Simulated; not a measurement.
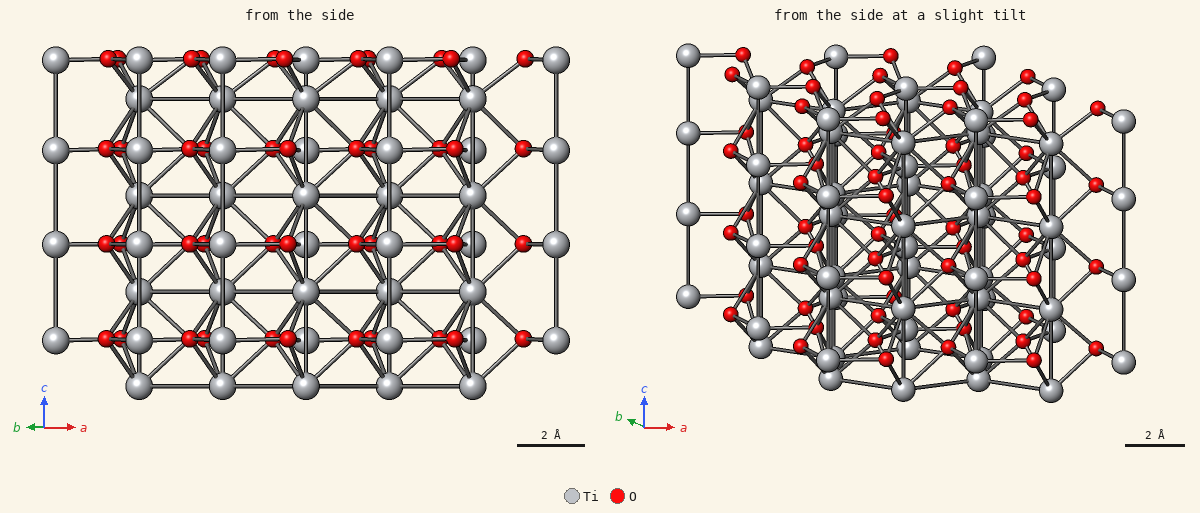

A ball-and-stick picture of a periodic slab, seen from the side and from the side at a slight tilt. The surface normal points up in side views; the vacuum is left out. 2×2 cells are drawn in the plane, with atoms at the edges repeated.

The cell holds 12 Ti, 12 O. The slab was cut from bulk TiO (P-62m).

### What do the upper and lower surfaces expose?

The top face ends in O and Ti, the bottom face in Ti. The faces differ, so the slab can carry a dipole.

### How far apart are the outermost atoms along the normal?

About 10 Å from the lowest to the highest atom.

### What is the order of the atomic planes, starting from the top?

Eight planes: TiO3 / Ti / TiO3 / Ti / TiO3 / Ti / TiO3 / Ti.

### Which lattice plane is parallel to the surface?

(0 0 1).

The numbers come from DFT PBE, scalar-relativistic, plane waves, PAW, using plane-wave cutoff 420 eV, Brillouin-zone sampling on a 9×9×1 mesh, Gaussian smearing of 0.1 eV, no spin polarisation.

### How much energy takes an electron from the Fermi level to the vacuum on each side?

4.11 eV at the top and 4.06 eV at the bottom.

Provenance: a structure listed in the Materials Project, from which, or from its relaxed cell, a slab was cut. The atoms were relaxed in a fixed cell with DFT PBE, scalar-relativistic, plane waves, PAW.

Run time: the PBE relaxation behind this (24 atoms in its input) took 2.6 min on 2 threads of Intel Xeon 6975P-C (Granite Rapids), with a peak memory of 1.5 GiB. Command: `dft run input.yaml --threads 2 --pin off --max-ram 5120MiB --backend cpu --events-out ev --progress --plain --runs-dir out`. The host was shared, so the time is rough. The program was a development build.
